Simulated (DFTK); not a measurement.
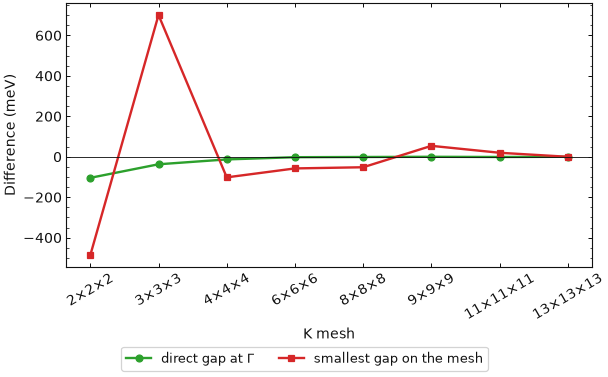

Gaps of zincblende SiC, space group F-43m (No. 216), 2 atoms in the primitive cell, cell stretched (cubic a = 4.695 Å) as the k mesh is raised, all else fixed. The plot shows differences from the last run. Method: LDA, cp2k.nc.sr.lda.v0_1.semicore.gth (LDA, GTH), collinear spin, ferromagnetic start that ends with little or no moment, no spin-orbit coupling, 1143 eV cutoff, Fermi-Dirac smearing of 0.15 eV (DFTK).

Q: How well are these gaps converged with the k mesh?

A: The direct gap at Γ starts −104 meV from the last run and stays within 10 meV of it from 6×6×6 on. The smallest gap on the mesh also hangs on how near the points fall to the band edges: over the last three meshes it lies between 1.524 and 1.578 eV, so it isn't settled to 10 meV.

```csv
k mesh,direct gap at Γ (eV),smallest gap on the mesh (eV)
2×2×2,3.624,1.037
3×3×3,3.691,2.225
4×4×4,3.715,1.422
6×6×6,3.726,1.466
8×8×8,3.727,1.472
9×9×9,3.728,1.578
11×11×11,3.727,1.544
13×13×13,3.728,1.524
```

LDA, GGA and most meta-GGA functionals understate gaps.

Cost: 8 timed runs behind this took 13 s to 3.7 min of wall time each (median 60 s), on one thread of Intel Xeon Platinum 8259CL (Skylake/Cascade Lake). Launch command: `julia --threads=1 run.jl`. The hosts were shared with other jobs.
